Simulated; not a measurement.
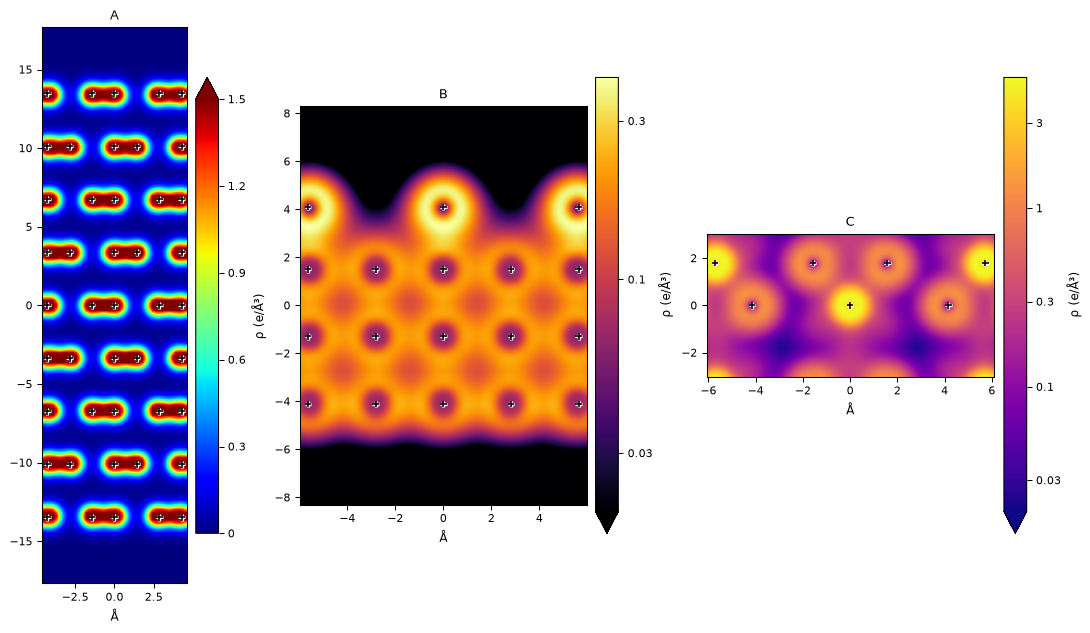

The valence charge density (pseudo) of 3 systems, each on a plane through atoms (crosses mark nuclei in the plane).

The calculation used DFT PBE+D3(BJ), scalar-relativistic, plane waves, PAW.

System 1: WS₂, the (110) plane of the conventional cell. Space group P6₃/mmc; a structure from a database of computed crystals, not necessarily the ambient phase; changed on purpose from its base cell (volume × 0.91, shape and atoms relaxed); computed pressure about 7 GPa in this cell.

```
W S
1.0
     3.09777    0.00000    0.00000
    -1.54889    2.68275    0.00000
     0.00000    0.00000   11.46051
W S
2 4
Direct
  0.33333 0.66667 0.74999
  0.66667 0.33333 0.25001
  0.33333 0.66667 0.11215
  0.66667 0.33333 0.61212
  0.33333 0.66667 0.38788
  0.66667 0.33333 0.88785
```

System 2: Al₂₄Si (slab), the (010) plane of the calculation cell, a cut from vacuum to vacuum. Relaxed with some atoms or directions held in place (force components of up to 0.4 eV/Å remain).

```yaml
crystal:
  lattice:
    - [5.63242, 0.00000, 0.00000]
    - [0.00000, 7.96545, 0.00000]
    - [0.00000, 0.00000, 26.04053]
  atoms:
    - { symbol: Al, position: [0.25000, 0.25000, 0.32641] }
    - { symbol: Al, position: [0.25000, 0.75000, 0.32641] }
    - { symbol: Al, position: [0.75000, 0.25000, 0.32641] }
    - { symbol: Al, position: [0.75000, 0.75000, 0.32641] }
    - { symbol: Al, position: [0.50000, 0.50000, 0.38049] }
    - { symbol: Al, position: [0.50000, 0.00000, 0.38049] }
    - { symbol: Al, position: [0.00000, 0.50000, 0.38049] }
    - { symbol: Al, position: [0.00000, 0.00000, 0.38049] }
    - { symbol: Al, position: [0.75000, 0.75000, 0.43456] }
    - { symbol: Al, position: [0.75000, 0.25000, 0.43456] }
    - { symbol: Al, position: [0.25000, 0.75000, 0.43456] }
    - { symbol: Al, position: [0.25000, 0.25000, 0.43456] }
    - { symbol: Al, position: [0.00234, 0.00822, 0.49117] }
    - { symbol: Al, position: [0.00235, 0.49179, 0.49117] }
    - { symbol: Al, position: [0.49739, 0.00821, 0.49116] }
    - { symbol: Al, position: [0.49740, 0.49180, 0.49116] }
    - { symbol: Al, position: [0.24981, 0.25010, 0.55783] }
    - { symbol: Al, position: [0.24978, 0.74998, 0.54136] }
    - { symbol: Al, position: [0.74986, 0.25007, 0.55096] }
    - { symbol: Al, position: [0.74972, 0.74999, 0.54132] }
    - { symbol: Al, position: [0.50451, 0.51424, 0.60106] }
    - { symbol: Al, position: [0.50448, 0.98584, 0.60101] }
    - { symbol: Al, position: [0.99491, 0.51428, 0.60105] }
    - { symbol: Al, position: [0.99491, 0.98581, 0.60101] }
    - { symbol: Si, position: [0.24994, 0.75008, 0.64135] }
```

System 3: C (slab), the (110) plane of the calculation cell, a cut from vacuum to vacuum. Changed on purpose from its base cell (repeats removed: -2).

```xyz
18
Lattice="2.4650 0.0000 0.0000 -1.2325 2.1347 0.0000 0.0000 0.0000 41.9537" Properties=species:S:1:pos:R:3 pbc="T T T"
C     0.0000    0.0000    7.5001
C     1.2325    0.7116    7.5001
C     0.0000    0.0000   10.8694
C     0.0000    1.4232   10.8694
C     0.0000    0.0000   14.2383
C     1.2325    0.7116   14.2383
C     0.0000    0.0000   17.6076
C     0.0000    1.4232   17.6076
C     0.0000    0.0000   20.9769
C     1.2325    0.7116   20.9769
C     0.0000    0.0000   24.3462
C     0.0000    1.4232   24.3462
C     0.0000    0.0000   27.7155
C     1.2325    0.7116   27.7155
C     0.0000    0.0000   31.0844
C     0.0000    1.4232   31.0844
C     0.0000    0.0000   34.4537
C     1.2325    0.7116   34.4537
```

> Match each panel to its system.

Panel A is system 3, C: the plane holds C. C–C (1.42 Å): ρ is about 2 e/Å³ halfway. Panel B is system 2, Al₂₄Si: the plane holds Al and Si. Al–Si (2.60 Å): ρ is about 0.32 e/Å³ halfway. Panel C is system 1, WS₂: the plane holds W and S. W–S (2.39 Å): ρ at the midpoint is about 0.65 e/Å³.

Wall time of the runs: PBE+D3(BJ) fixed-volume relaxation (6 atoms), 44 s on one thread of Arm Neoverse V2; PBE+D3(BJ) single point (18 atoms), 96 s on one thread of Intel Xeon Platinum 8259CL (Skylake/Cascade Lake); PBE+D3(BJ) relaxation (25 atoms), 3.4 min on 4 threads of Intel Xeon Platinum 8488C (Sapphire Rapids). Launch command of the longest: `dft run input.yaml --threads 4 --pin off --max-ram 10240MiB --backend cpu --events-out ev --progress --plain --runs-dir out`. The times give a sense of scale, and aren't a controlled comparison. The hosts were shared, so the times are rough. The program was a development build.
